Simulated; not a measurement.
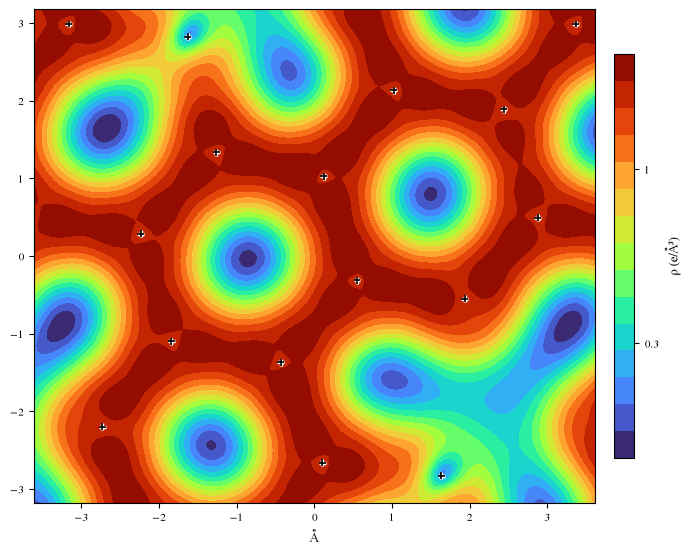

The valence charge density (pseudo) on a plane through atoms (crosses mark nuclei in the plane).

The calculation used an electronic-structure code, DFT PBE, scalar-relativistic, plane waves, PAW.

Candidates:
A. MnAl₁₅As₁₆ (cell charge −1, with a compensating background) (cell with a defect), a = 9.92 Å, b = 9.92 Å, c = 9.92 Å, α = 109.47°, β = 109.47°, γ = 109.47°. Spin-polarised.
B. SnO, a = 3.87 Å, b = 3.87 Å, c = 5.07 Å, α = 90.00°, β = 90.00°, γ = 90.00°. Space group P4/nmm.
C. BC₂₆ (cell with a defect), a = 6.53 Å, b = 6.53 Å, c = 9.37 Å, α = 69.61°, β = 69.61°, γ = 60.00°. Computed without spin polarisation.

### Which system is this?

Candidate C: BC₂₆ on the (001) plane of the calculation cell, which holds B and C. C–C (1.40 Å): ρ is about 2.1 e/Å³ halfway. B–C (1.53 Å): ρ at the midpoint is about 1.5 e/Å³.

Cost: 3 timed runs behind this (inputs of 4 to 32 atoms) took 87 s to 3.4 min of wall time each, on 1 to 4 threads of Intel Xeon 6975P-C (Granite Rapids) or virtual AMD Turin (Zen 5). The hosts were shared with other jobs. The program was a development build.
